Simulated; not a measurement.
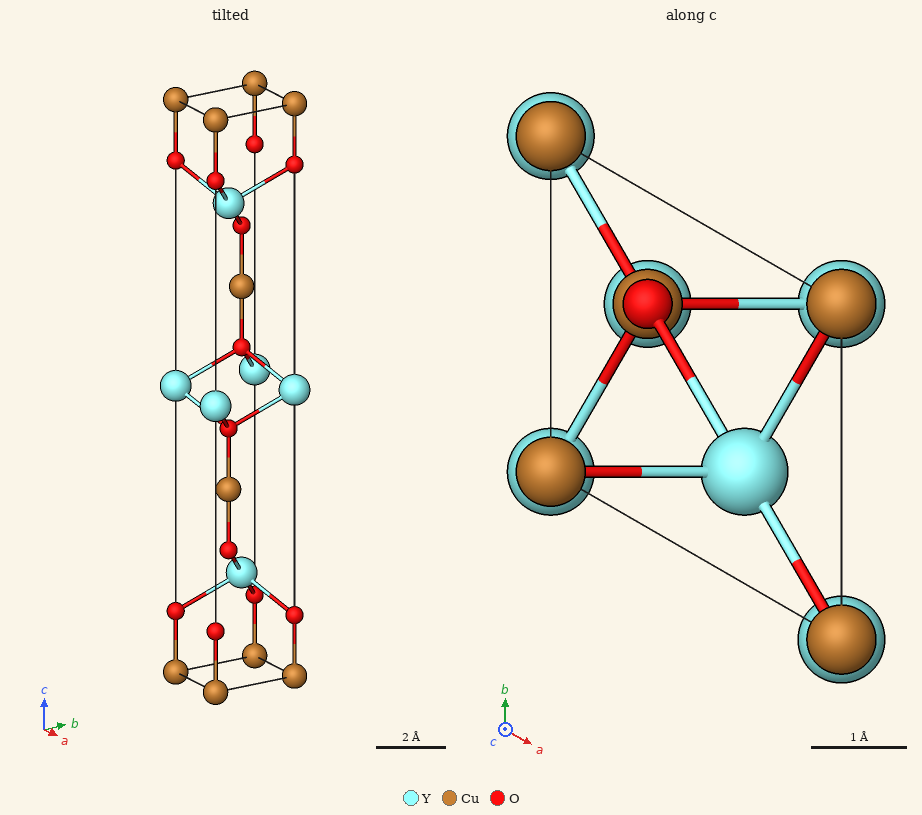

Shown here is a ball-and-stick view of the crystal, taken slightly off an axis and along the c axis. Lines trace the edges of the conventional unit cell.

Sticks join Cu–O up to 2.28 Å, O–Y up to 2.88 Å (cut-off distances).

**Formula?**

YCuO₂. The cell holds 3 Y, 3 Cu, 6 O, counting shared atoms by their share.

**Which of the Bravais lattices applies?**

Rhombohedral (trigonal R) lattice; the crystal system is trigonal.

**Which of the 230 space groups is it?**

R-3m (No. 166), with Y on 3b, Cu on 3a and O on 6c.

**What is the name of this structure type?**

Delafossite (3R) type.

**What lies around Cu?**

Two O in a linear arrangement at about 1.8 Å.

**How do the bonded atoms link up through the crystal?**

The bonds build a three-dimensional framework.

Origin of the cell: a structure listed in the Materials Project. Earlier steps of the study may have refined or changed the cell and positions. A calculation with the program used it as input.

Timing: the HSE06 single point behind this (4 atoms in its input) took 28 s of wall time on 4 threads of AMD EPYC 7R43 (Zen 3), with a peak memory of 1.2 GiB. The host was shared, and the program was a development build.
